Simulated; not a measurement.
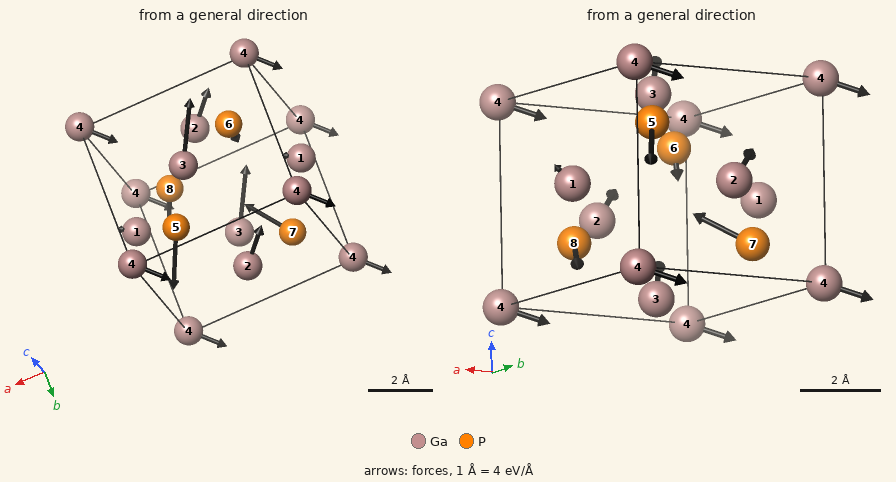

The image is a spheres-only drawing of a crystal, viewed from two general directions. The wireframe shows the simulation cell. The arrows are the computed forces on the atoms.

System: GaP. Results below were computed with DFT r2SCAN, scalar-relativistic, plane waves, PAW; the settings were an energy cutoff of 500 eV, a 6×6×6 mesh of k-points, Gaussian smearing of 0.05 eV, no spin polarisation.

> Is the structure at rest?

No. The atoms still feel forces of up to about 7 eV/Å, far above a usual threshold of 0.01 to 0.03 eV/Å.

Source of the structure: a structure as deposited in the Crystallography Open Database. The cell was then strained or its atoms displaced on purpose. The program was used for an electronic-structure calculation on it.

The r2SCAN single point behind this (8 atoms in its input) took 78 s of wall time on 2 threads of Arm Neoverse V2, with a peak memory of 1.1 GiB. The host was shared, and the program was a development build.
